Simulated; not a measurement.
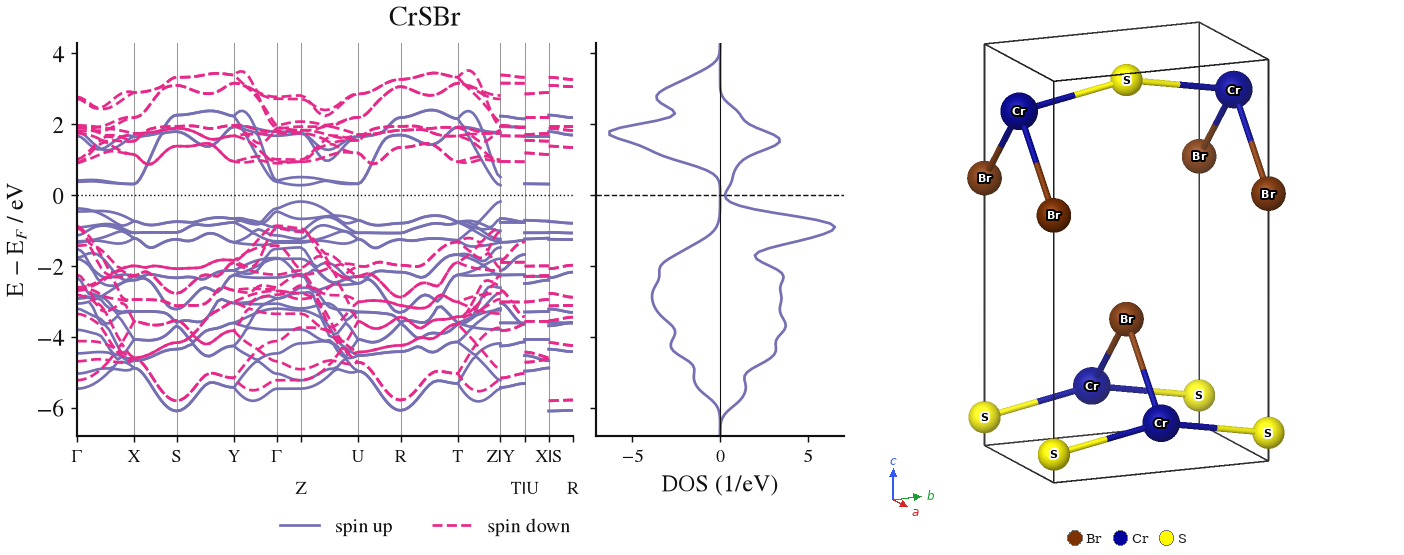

Band structure and density of states, beside the structure. Energies are counted from the Fermi level. Spin-down states are drawn negative. The DOS curve is built from the levels of the k mesh with Gaussians 0.55 eV wide, which also blur the band edges; ripples of that width can come from the mesh.

Input of the run:

```yaml
crystal:
  lattice:
    - [3.54045614, 0.0, 0.0]
    - [0.0, 4.75547185, 0.0]
    - [0.0, 0.0, 8.39404235]
  atoms:
    - { symbol: Br, position: [0.5, 0.5, 0.33404214] }
    - { symbol: Br, position: [0.0, 0.0, 0.66595786] }
    - { symbol: Cr, position: [0.0, 0.5, 0.1212566], spin: 3.0 }
    - { symbol: Cr, position: [0.5, 0.0, 0.8787434], spin: 3.0 }
    - { symbol: S, position: [0.0, 0.0, 0.07049857] }
    - { symbol: S, position: [0.5, 0.5, 0.92950143] }
hamiltonian:
  xc: blyp
  pseudopotentials: { kind: paw }
magnetization:
  spin_polarized: true
kpoints:
  mp_grid: { grid: [8, 6, 3] }
  band_path:
    path:
      - [[0.0, 0.0, 0.0], [0.5, 0.0, 0.0], [0.5, 0.5, 0.0], [0.0, 0.5, 0.0], [0.0, 0.0, 0.0], [0.0, 0.0, 0.5], [0.5, 0.0, 0.5], [0.5, 0.5, 0.5], [0.0, 0.5, 0.5], [0.0, 0.0, 0.5]]
      - [[0.0, 0.5, 0.0], [0.0, 0.5, 0.5]]
      - [[0.5, 0.0, 0.5], [0.5, 0.0, 0.0]]
      - [[0.5, 0.5, 0.0], [0.5, 0.5, 0.5]]
    npoints: 14
scf:
  occupations: { method: fermi_dirac, width: 0.05 }
  n_extra_bands: 15
output:
  forces: true
  stress: true
  eigenvalues: true
  fatbands: true
```

System: CrSBr, space group Pmmn (No. 59), 6 atoms in the cell.

BLYP, built-in PAW, collinear spin, ferromagnetic start, no spin-orbit coupling, 8×6×3 k mesh, 420 eV cutoff.

Is there a gap? Give its size, its kind and where the band edges lie.

Answer. A semiconductor. The gap along this path is 0.46 eV and direct: both edges lie at Z. The top filled level has spin up and the bottom empty one spin up.

What do the unequal spin channels mean for the moment?

Answer. The two spin channels differ: the cell has a net moment of 6.0 μB, with spin up in the majority.

The run ends ferromagnetic, with 6.00 μB a cell. Spin-orbit coupling is left out, which matters for Br. The magnetic state is the one that this start led to; another may lie lower. The PAW data sets were made with another functional. LDA, GGA and most meta-GGA functionals understate gaps. The cell is at 4 GPa in this functional. The cell is a database's computed one. In reduced coordinates of the cell that was run, X is (0.5, 0, 0), S is (0.5, 0.5, 0), Y is (0, 0.5, 0), Z is (0, 0, 0.5), U is (0.5, 0, 0.5), R is (0.5, 0.5, 0.5) and T is (0, 0.5, 0.5).

The BLYP band structure behind this (6 atoms in its input) needed 19 s (wall time) on 2 threads of AMD EPYC 9R45 (Zen 5), with a peak memory of 1.1 GiB. Command: `dft run input.yaml --threads 2 --pin off --max-ram 5632MiB --backend cpu --events-out ev --progress --plain --runs-dir out`. The host was shared, so the time is rough. The program was a development build.
